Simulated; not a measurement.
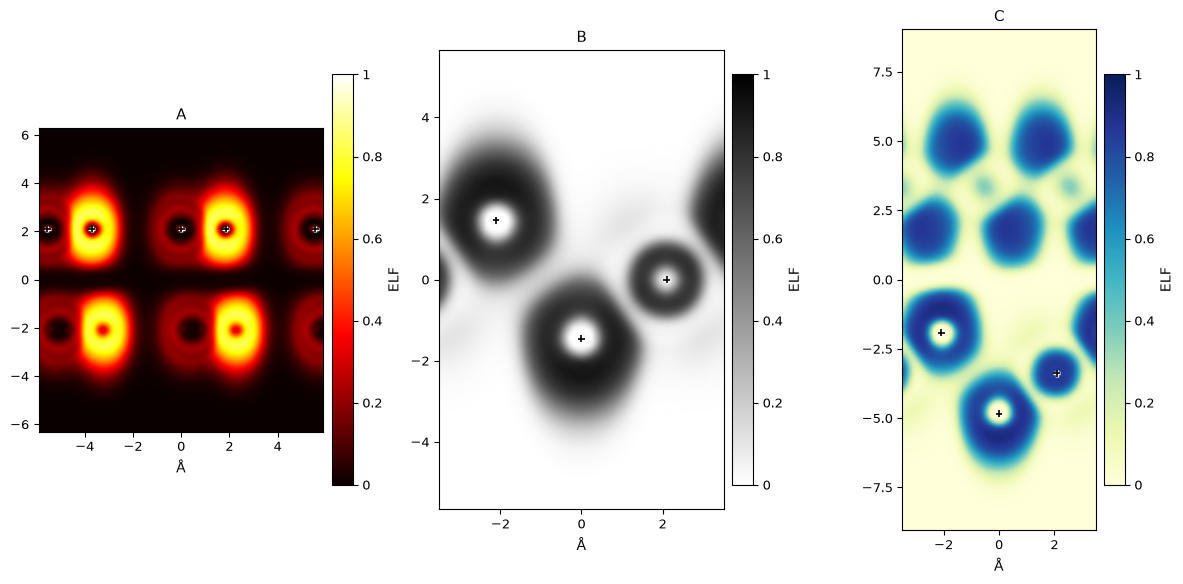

The ELF of 3 systems, each on a plane through atoms (crosses mark nuclei in the plane).

All numbers below come from DFT PBE+D3(BJ), scalar-relativistic, plane waves, PAW.

System 1: ZrS$_{2}$ (slab), the (110) plane of the calculation cell, a cut from vacuum to vacuum. PAW files of the earlier set (soft_1).

```yaml
crystal:
  lattice:
    - [3.64884, 0.00000, 0.00000]
    - [-1.82442, 3.15999, 0.00000]
    - [0.00000, 0.00000, 31.84163]
  atoms:
    - { symbol: S, position: [0.66667, 0.33333, 0.45419] }
    - { symbol: Zr, position: [0.00000, 0.00000, 0.50000] }
    - { symbol: S, position: [0.33333, 0.66667, 0.54581] }
```

System 2: HfS$_{2}$ (slab), the (110) plane of the calculation cell, a cut from vacuum to vacuum. PAW files of the earlier set (soft_1).

```yaml
crystal:
  lattice:
    - [3.61835, 0.00000, 0.00000]
    - [-1.80918, 3.13359, 0.00000]
    - [0.00000, 0.00000, 23.32156]
  atoms:
    - { symbol: S, position: [0.66667, 0.33333, 0.19295] }
    - { symbol: Hf, position: [0.00000, 0.00000, 0.25536] }
    - { symbol: S, position: [0.33333, 0.66667, 0.31777] }
    - { symbol: S, position: [0.50000, 0.00000, 0.48242] }
    - { symbol: Hf, position: [0.83333, 0.66667, 0.54483] }
    - { symbol: S, position: [0.16667, 0.33333, 0.60723] }
```

System 3: GaN (slab), the (110) plane of the calculation cell, a cut from vacuum to vacuum. PAW files of the earlier set (soft_1).

```
CELL_PARAMETERS angstrom
3.20657 0.00000 0.00000
-1.60329 2.77697 0.00000
0.00000 0.00000 17.50000
ATOMIC_POSITIONS crystal
Ga 0.33333 0.66667 0.25714
N 0.66667 0.33333 0.25714
Ga 0.33333 0.83333 0.49714
N 0.66667 0.50000 0.49714
```

Which map belongs to which system?

Answer. Panel A is system 3, GaN: the plane holds Ga and N. Ga–N (1.85 Å): the ELF peaks at about 0.85 in the valence shell of N, 0.6 Å from its nucleus, and is about 0.50 at the midpoint. Panel B is system 1, ZrS$_{2}$: the plane holds S and Zr. Zr–S (2.56 Å): the ELF peaks at about 0.85 in the valence shell of S, 0.8 Å from its nucleus, and is about 0.40 at the midpoint. Panel C is system 2, HfS$_{2}$: the plane holds S and Hf. Hf–S (2.55 Å): the ELF peaks at about 0.85 in the valence shell of S, 0.8 Å from its nucleus, and is about 0.40 at the midpoint.

Wall time of the runs: PBE+D3(BJ) cell relaxation (3 atoms), 15 s; PBE+D3(BJ) single point (2 runs, 4 to 6 atoms), 9.6 to 24 s each. They ran on one thread of Intel Xeon 6975P-C (Granite Rapids) or Intel Xeon Platinum 8488C (Sapphire Rapids). Launch command: `dft run input.yaml --threads 1 --pin off --max-ram 3072MiB --backend cpu --events-out ev --progress --plain --runs-dir out`. The times give a sense of scale, and aren't a controlled comparison. The hosts were shared, so the times are rough. The program was a development build.
